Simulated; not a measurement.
System: AlGaN2, space group P3m1, 4 atoms in the cell, relaxed with r2SCAN; a = 3.143 Å, c = 5.093 Å (hexagonal axes). Starting point: PBE, built-in PAW set, no spin polarisation, no spin-orbit coupling, 6×6×4 k mesh, 420 eV cutoff, fixed occupations. Many-body step: G0W0 with empty bands 130, screening cutoff 120 eV and frequency treatment contour deformation.

In PBE the smallest gap over these k points is 2.89 eV, with direct gaps of 2.89 eV at Γ, 5.14 eV at A and 5.98 eV at L.

Q: What does G0W0 give?

A: Over the k points that were corrected, the smallest gap goes from 2.89 eV in PBE (direct at Γ) to 4.26 eV in G0W0 (direct at Γ), a change of +1.37 eV (+47 %). Counted from the valence top, the lowest empty level moves by +1.37 eV at Γ, +1.53 eV at A and +1.23 eV at L; over the 16 points that were corrected the shifts run from +1.00 to +1.53 eV: a spread of 0.53 eV on a mean of 1.34 eV, so one scissor shift doesn't describe this level. Only two empty levels a point were corrected, so a higher one could drop under them. The top filled level also moves against the valence top, by −0.32 eV at K. The quasiparticle weight (renormalisation factor) lies between 0.77 and 0.83 for the top filled and first empty levels.

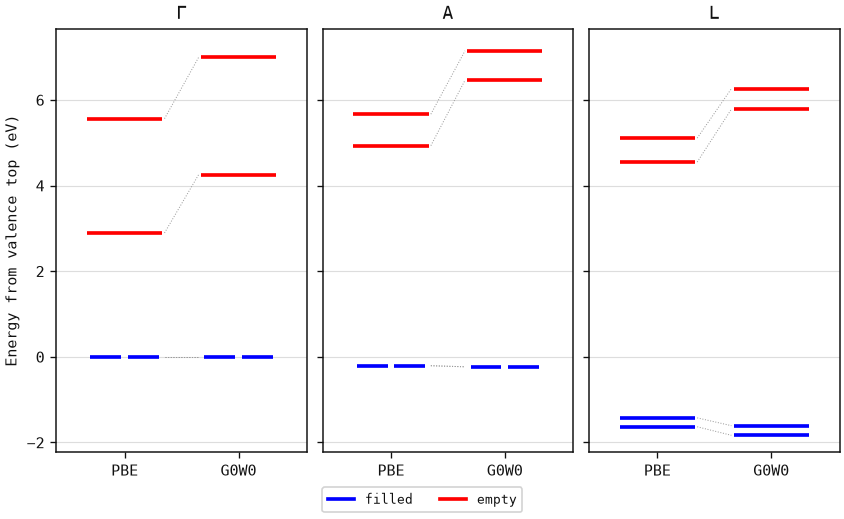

Levels at Γ, A and L in PBE and in G0W0, each set counted from its own valence top.

| k point | PBE direct gap (eV) | G0W0 direct gap (eV) |
| --- | --- | --- |
| Γ | 2.89 | 4.26 |
| A | 5.14 | 6.69 |
| L | 5.98 | 7.39 |

The filled d shell of Ga makes such GW gaps lie low. The k mesh is thin for GW. The cell comes from a database of computed structures, and whether it is the stable form of this composition wasn't checked. Bands, cutoffs and mesh are finite, so these values aren't at the basis limit.

Timing: the run behind this (4 atoms in its input) needed 1.8 min of wall time on 2 threads of Arm Neoverse V2, with a peak memory of 0.42 GiB. The command was `dft run input.yaml --threads 2 --pin off --max-ram 2211MiB --backend cpu --events-out ev --progress --plain --runs-dir out`. The host was shared, so the time is rough. The program was a development build.
